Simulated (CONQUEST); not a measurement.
Run report: MoTe2, single-point calculation

System: MoTe2 (P1, 12 atoms in the cell).
Method: Kohn-Sham DFT of a periodic cell, PBE, PseudoDojo NC PBE, no spin polarisation (CONQUEST 1.3).

The structure derives from an entry of the Crystallography Open Database. It belongs to a series of runs on one base structure; here: atoms moved at random by about 0.05 A.

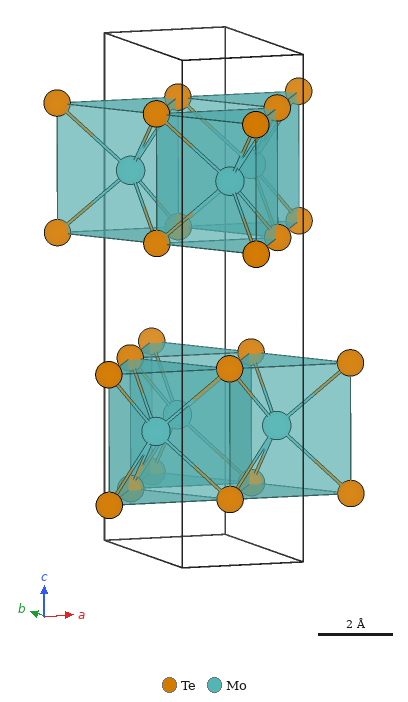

The input geometry (polyhedral view of the cell of the calculation, seen slightly off an axis; polyhedra are completed across the faces of the cell).

**The input**
```
IO.Title Te2Mo
IO.Coordinates coords.dat
IO.FractionalAtomicCoords T
IO.Iprint 2
IO.Iprint_init 1
General.NumberOfSpecies 2
General.PseudopotentialType hamann
AtomMove.TypeOfRun static
AtomMove.FullStress T
Grid.GridCutoff 120
DM.SolutionMethod diagon
Diag.MPMesh T
Diag.GammaCentred T
Diag.MPMeshX 4
Diag.MPMeshY 3
Diag.MPMeshZ 1
Diag.kT 0.00183747
minE.SCTolerance 1e-6
Basis.MultisiteSF T
Multisite.LFD T
Multisite.Smear T
SC.MaxIters 100
IO.AtomChargeOutput T
SC.KerkerPreCondition T
SC.KerkerFactor 0.3
SC.LinearMixingFactor 0.3
%block ChemicalSpeciesLabel
1 127.600 Te
2 95.940 Mo
%endblock
%block Te
Atom.NumberOfSupports 9
Atom.MultisiteRange 12
Atom.LFDRange 12
%endblock
%block Mo
Atom.NumberOfSupports 10
Atom.MultisiteRange 12
Atom.LFDRange 12
%endblock
```

Run on 1 thread of Intel Xeon (Sapphire Rapids), 64 GiB of memory available, shared host.

Command:
```bash
OMP_NUM_THREADS=1 Conquest
```

**Log**
```
Simulation cell dimensions:     6.6484 a0 x    11.5154 a0 x    26.4063 a0

      Atomic coordinates (a0)
         Atom         X         Y         Z  Species
            1    0.0594    3.9280   16.3875        1
            2    3.3836    9.6857   16.3875        1
            3    0.0155    7.6728    3.1654        1
            4    3.3397    1.9151    3.1654        1
            5    0.0235    3.8909   23.1360        1
            6    3.3477    9.6486   23.1360        1
            7    0.0169    7.7431    9.9541        1
            8    3.3411    1.9854    9.9541        1
            9    3.2726    9.5165    6.6309        2
           10    6.5968    3.7588    6.6309        2
           11    3.3040    1.8394   19.7394        2
           12    6.6282    7.5972   19.7394        2

         Monkhorst-Pack mesh:   4 x   3 x   1 gamma-centred
        This calculation includes non-local pseudopotentials,
         with a maximum core radius of      7.91802317

    Job title: Te2Mo
    Job to be run: static calculation

    Ground state search:
      Support functions represented with PAO basis
      Multi-site SFs used with local filter diagonalisation
      Non-spin-polarised electrons
      Solving for the K matrix using diagonalisation
      Using Fermi-Dirac smearing

    Integration grid size:     36 x   60 x  144

    Integration grid spacing:  0.185 a0 x 0.192 a0 x 0.183 a0

    Number of species:  2
    --------------------------------------------------------
    |   #  mass (au)  Charge (e)  SF Rad (a0)  NSF  Label  |
    --------------------------------------------------------
    |   1    127.600      16.000       18.952    9  Te     |
    |   2     95.940      14.000       19.918   10  Mo     |
    --------------------------------------------------------

          PAOs are contracted to multi-site support functions
          SCF tolerance:                 0.00000100
          SCF iterations:               100

    The functional used will be GGA PBE96

           radial cut-off to be used is taken to be max PAO cut-off radius for this species:    6.952265

           greatest ang. mom. for making density from PAOs:  2

           radial cut-off to be used is taken to be max PAO cut-off radius for this species:    7.918023

           greatest ang. mom. for making density from PAOs:  2
    Minimum blocs/proc is     4860. Maximum blocs/proc is     4860
    set_atom_dens: In set_atomic_density, electrons :     184.000000000000
 matrix_size & matrix_size_padH =          112         112
    Init_SFcoeff: Time for making initial multi-site SF coeffficients:        6211.88569800 ms

    Screened ion int: energy:    -847.416123092148 Ha

    new_SC_potl: Starting.  Tolerance:  0.10000E-05

    PulayMixSC: Starting Pulay mixing, A_up =  0.300 A_dn =  0.300
    PulayMixSC: Spin non-polarised calculation.
    PulayMixSC: with Kerker preconditioning, q0 =  0.300
    Init_SFcoeff: Time for making initial multi-site SF coeffficients:        6235.45919600 ms
          Harris-Foulkes Energy            :     -1120.013296625520070 Ha
          GroundState Energy (E-(1/2)TS)   :     -1120.013298466438982 Ha
          Free Energy (E-TS)               :     -1120.013300307357667 Ha
          DFT Total Energy                 :     -1119.624199614894678 Ha
          Total number of electrons        :       184.000000000000512
    PulayMixSC: Pulay iteration     1 residual:              0.13500E-02
    Init_SFcoeff: Time for making initial multi-site SF coeffficients:        6221.92304600 ms
          Harris-Foulkes Energy            :     -1119.960568654366170 Ha
          GroundState Energy (E-(1/2)TS)   :     -1119.960570549430940 Ha
          Free Energy (E-TS)               :     -1119.960572444495710 Ha
          DFT Total Energy                 :     -1119.806265031764497 Ha
          Total number of electrons        :       184.000057444571354
    PulayMixSC: Pulay iteration     2 residual:              0.93651E-03
    Init_SFcoeff: Time for making initial multi-site SF coeffficients:        6177.06932700 ms
          Harris-Foulkes Energy            :     -1119.918930018992796 Ha
          GroundState Energy (E-(1/2)TS)   :     -1119.918932563712133 Ha
          Free Energy (E-TS)               :     -1119.918935108431242 Ha
          DFT Total Energy                 :     -1119.884636867631798 Ha
          Total number of electrons        :       184.000175594068338
    PulayMixSC: Pulay iteration     3 residual:              0.32193E-03
    Init_SFcoeff: Time for making initial multi-site SF coeffficients:        6218.01683700 ms
          Harris-Foulkes Energy            :     -1119.915405071662462 Ha
          GroundState Energy (E-(1/2)TS)   :     -1119.915407314893400 Ha
          Free Energy (E-TS)               :     -1119.915409558124111 Ha
          DFT Total Energy                 :     -1119.902372045350376 Ha
          Total number of electrons        :       184.000184839373929
    PulayMixSC: Pulay iteration     4 residual:              0.27997E-03
    Init_SFcoeff: Time for making initial multi-site SF coeffficients:        6198.59425600 ms
          Harris-Foulkes Energy            :     -1119.911490190000904 Ha
          GroundState Energy (E-(1/2)TS)   :     -1119.911492703240356 Ha
          Free Energy (E-TS)               :     -1119.911495216479580 Ha
          DFT Total Energy                 :     -1119.899735445854731 Ha
          Total number of electrons        :       184.000217296590279
    PulayMixSC: Pulay iteration     5 residual:              0.11294E-03
    Init_SFcoeff: Time for making initial multi-site SF coeffficients:        6210.36251400 ms
          Harris-Foulkes Energy            :     -1119.910031734372751 Ha
          GroundState Energy (E-(1/2)TS)   :     -1119.910034066978596 Ha
          Free Energy (E-TS)               :     -1119.910036399584669 Ha
          DFT Total Energy                 :     -1119.908416124500036 Ha
          Total number of electrons        :       184.000181584259735
    PulayMixSC: Pulay iteration     6 residual:              0.42668E-04
    Init_SFcoeff: Time for making initial multi-site SF coeffficients:        6250.94048200 ms
          Harris-Foulkes Energy            :     -1119.909956259686169 Ha
          GroundState Energy (E-(1/2)TS)   :     -1119.909958568196089 Ha
          Free Energy (E-TS)               :     -1119.909960876705782 Ha
          DFT Total Energy                 :     -1119.907693238300908 Ha
          Total number of electrons        :       184.000190647878924
    PulayMixSC: Pulay iteration     7 residual:              0.55932E-04
    Init_SFcoeff: Time for making initial multi-site SF coeffficients:        6197.10054500 ms
          Harris-Foulkes Energy            :     -1119.909683597888488 Ha
          GroundState Energy (E-(1/2)TS)   :     -1119.909685732993012 Ha
          Free Energy (E-TS)               :     -1119.909687868097762 Ha
          DFT Total Energy                 :     -1119.909573493365087 Ha
          Total number of electrons        :       184.000198466465861
    PulayMixSC: Pulay iteration     8 residual:              0.15925E-04
    Init_SFcoeff: Time for making initial multi-site SF coeffficients:        6206.63921700 ms
          Harris-Foulkes Energy            :     -1119.909667992064442 Ha
          GroundState Energy (E-(1/2)TS)   :     -1119.909670120041483 Ha
          Free Energy (E-TS)               :     -1119.909672248018751 Ha
          DFT Total Energy                 :     -1119.909587968844562 Ha
          Total number of electrons        :       184.000197204651784
    PulayMixSC: Pulay iteration     9 residual:              0.13913E-04
    Init_SFcoeff: Time for making initial multi-site SF coeffficients:        6396.49037100 ms
          Harris-Foulkes Energy            :     -1119.909645650493303 Ha
          GroundState Energy (E-(1/2)TS)   :     -1119.909647766246735 Ha
          Free Energy (E-TS)               :     -1119.909649882000167 Ha
          DFT Total Energy                 :     -1119.909621213145556 Ha
          Total number of electrons        :       184.000191298923426
    PulayMixSC: Pulay iteration    10 residual:              0.10088E-04
    Init_SFcoeff: Time for making initial multi-site SF coeffficients:        6383.18773100 ms
          Harris-Foulkes Energy            :     -1119.909632740498409 Ha
          GroundState Energy (E-(1/2)TS)   :     -1119.909634835548786 Ha
          Free Energy (E-TS)               :     -1119.909636930599163 Ha
          DFT Total Energy                 :     -1119.909630284878631 Ha
          Total number of electrons        :       184.000192258978871
    PulayMixSC: Pulay iteration    11 residual:              0.52047E-05
    Init_SFcoeff: Time for making initial multi-site SF coeffficients:        6309.08551400 ms
          Harris-Foulkes Energy            :     -1119.909631838640280 Ha
          GroundState Energy (E-(1/2)TS)   :     -1119.909633931346889 Ha
          Free Energy (E-TS)               :     -1119.909636024053270 Ha
          DFT Total Energy                 :     -1119.909629918637620 Ha
          Total number of electrons        :       184.000191752082912
    PulayMixSC: Pulay iteration    12 residual:              0.44922E-05
    Init_SFcoeff: Time for making initial multi-site SF coeffficients:        6156.42497600 ms
          Harris-Foulkes Energy            :     -1119.909633299675306 Ha
          GroundState Energy (E-(1/2)TS)   :     -1119.909635392144082 Ha
          Free Energy (E-TS)               :     -1119.909637484612631 Ha
          DFT Total Energy                 :     -1119.909632592517028 Ha
          Total number of electrons        :       184.000188107259476
    PulayMixSC: Pulay iteration    13 residual:              0.15424E-05
    Init_SFcoeff: Time for making initial multi-site SF coeffficients:        6162.78226600 ms
          Harris-Foulkes Energy            :     -1119.909633613659025 Ha
          GroundState Energy (E-(1/2)TS)   :     -1119.909635706700783 Ha
          Free Energy (E-TS)               :     -1119.909637799742541 Ha
          DFT Total Energy                 :     -1119.909633064945865 Ha
          Total number of electrons        :       184.000190115834272
    PulayMixSC: Pulay iteration    14 residual:              0.12191E-05
    Init_SFcoeff: Time for making initial multi-site SF coeffficients:        6179.98390600 ms
          Harris-Foulkes Energy            :     -1119.909633842593621 Ha
          GroundState Energy (E-(1/2)TS)   :     -1119.909635939231066 Ha
          Free Energy (E-TS)               :     -1119.909638035868284 Ha
          DFT Total Energy                 :     -1119.909633394756838 Ha
          Total number of electrons        :       184.000192876132445
    PulayMixSC: Pulay iteration    15 residual:              0.64378E-06
    PulayMixSC: Reached SCF tolerance of  0.64378E-06 after     15 iterations
      | Number of electrons      =       184.000193
      |* band energy as 2Tr[K.H] =      -201.426086698304317 Ha
      |  screened ion-ion energy =      -847.416123092148155 Ha
      |  Ha correction           =         3.852682189802092 Ha
      |  XC correction           =       -74.920189365239366 Ha
      | GS Energy as E-(1/2)TS   =     -1119.909635939231066 Ha
      | Free Energy as E-TS      =     -1119.909638035868284 Ha
      |* Harris-Foulkes energy   =     -1119.909633842593621 Ha
      |* DFT total energy        =     -1119.909633394756838 Ha
      |  estimated accuracy      =        -0.000000447836783 Ha

    force: Forces on atoms (Ha/a0)
    force:  Atom   X              Y              Z
    force:     1  -0.0058813551  -0.0141888264  -0.0214365713
    force:     2  -0.0058813551  -0.0141888264  -0.0214365713
    force:     3  -0.0048687920  -0.0055538518  -0.0058202001
    force:     4  -0.0048687920  -0.0055538518  -0.0058202001
    force:     5  -0.0034398101  -0.0105376225   0.0146434631
    force:     6  -0.0034398101  -0.0105376225   0.0146434631
    force:     7  -0.0063703242  -0.0115534617   0.0234573158
    force:     8  -0.0063703242  -0.0115534617   0.0234573158
    force:     9   0.0112847468   0.0172270392  -0.0181805670
    force:    10   0.0112847468   0.0172270392  -0.0181805670
    force:    11   0.0092952978   0.0245703819   0.0067450343
    force:    12   0.0092952978   0.0245703819   0.0067450343

    force: Maximum force :        0.02457038(Ha/a0) on atom        12 in y direction
    force: Force Residual:        0.02357870 Ha/a0
    force: Total stress:         -5.87239881    -0.02868142    -0.09227181 GPa
                            -0.02899742    -6.70160346     0.18823584
                            -0.09039515     0.18839885    -8.60288927
    force: Average pressure:      7.05896385 GPa

    force: Finished force
    get_E_and_F: Change in energy during last step of electronic optimisation: -0.22893E-06

    BIBLIOGRAPHY: Please consider citing the following references in the conquest.bib file

    CONQUEST:         Bowler2002pt, Miyazaki2004, Nakata2020
    Basis:            Bowler2019, Nakata2014, Nakata2015
    DM:               Bowler:2006xr
    Pseudopotentials: Hamann2013, Bowler2019
    XC functional:    Perdew1996
```

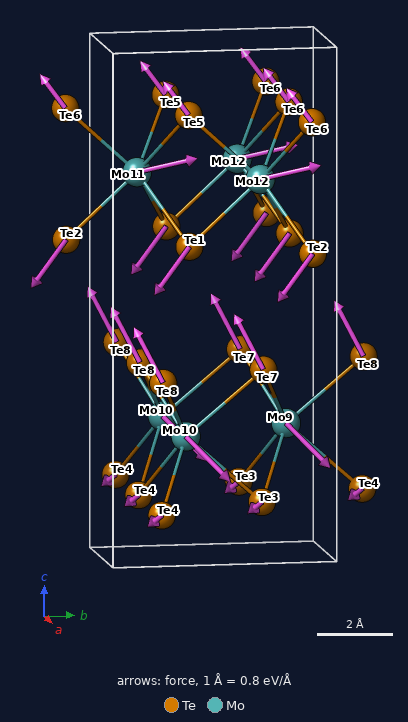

Forces on the atoms as pink arrows (ball-and-stick view of the cell of the calculation, seen slightly off an axis; bonded neighbours outside the cell are drawn too; atoms are numbered from 1 in the order of the input). The largest act on Mo9, Mo10 (1.41 eV/Å); Mo11, Mo12 (1.39 eV/Å); Te7, Te8 (1.38 eV/Å); Te1, Te2 (1.36 eV/Å), among others. The geometry is not a stationary point of this energy.

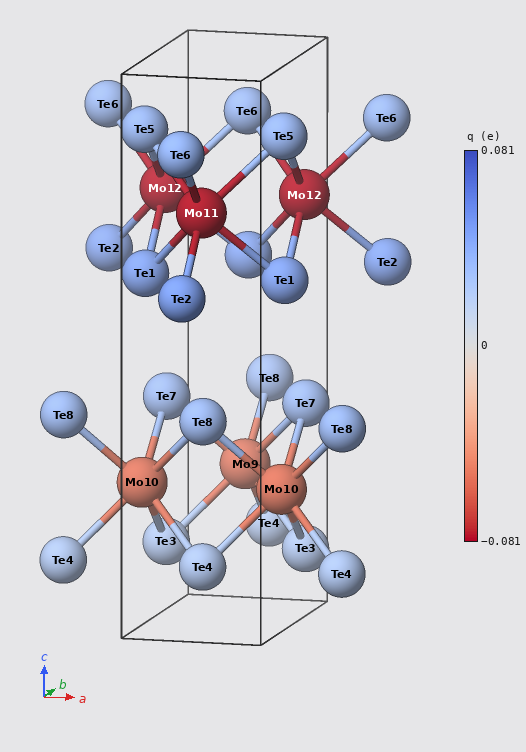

Mulliken charges, as the colour of each atom (ball-and-stick view of the cell of the calculation, seen slightly off an axis; bonded neighbours outside the cell are drawn too; atoms are numbered from 1 in the order of the input). By element: Te +0.02 to +0.04 and Mo −0.08 to −0.05 e.

**Results in brief**

| quantity | value |
| --- | --- |
| outcome | converged |
| space group (tolerance 0.01 Å) | P1 (1) |
| electrons treated | 184 |
| free energy | −30474.2937 eV |
| Fermi energy | −4.320 eV |
| gap on the k-point mesh | 0.78 eV |
| pressure | 7.06 GPa |
| largest force (length of the vector) | 1.413 eV/Å |
| wall time | 5.3 min |
| peak memory | 2.7 GiB |

**Remarks**

The cell is under a pressure of 7.1 GPa at this level, so it is not at its volume of zero pressure.
